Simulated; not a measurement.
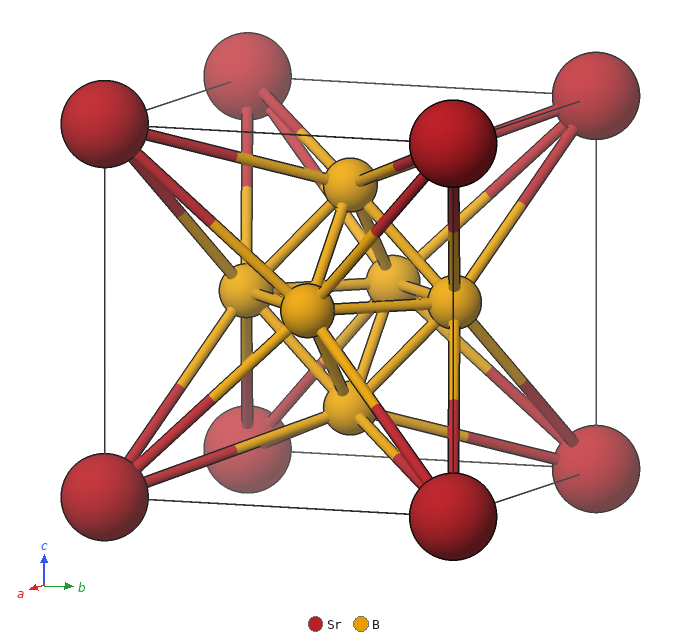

A ball-and-stick rendering, viewed slightly off an axis. The wireframe shows the conventional unit cell.

Cell dimensions are a = 4.01 Å, b = 4.01 Å, c = 4.01 Å, α = 90.00°, β = 90.00°, γ = 90.00°.

What is the chemical formula?

Answer. SrB₆. The cell holds 1 Sr, 6 B, counting shared atoms by their share.

Identify the space group.

Answer. Pm-3m (No. 221), with Sr on 1a and B on 6f.

Name the structure type.

Answer. CaB₆ type.

Describe the connectivity.

Answer. The bonds build a three-dimensional framework.

The cell started as a structure based on an entry of the Crystallography Open Database. The cell was then strained or its atoms displaced on purpose. The atoms were relaxed in a fixed cell with DFT r2SCAN, scalar-relativistic, plane waves, PAW.

At this level of theory the run's own cell isn't at rest (compressed, at 25 GPa), so its distances can differ from those at equilibrium, the more so the softer the solid.

Run time: the r2SCAN relaxation behind this (7 atoms in its input) took 11 s on 2 threads of AMD EPYC 7R43 (Zen 3), with a peak memory of 0.54 GiB. The host was shared, and the program was a development build.
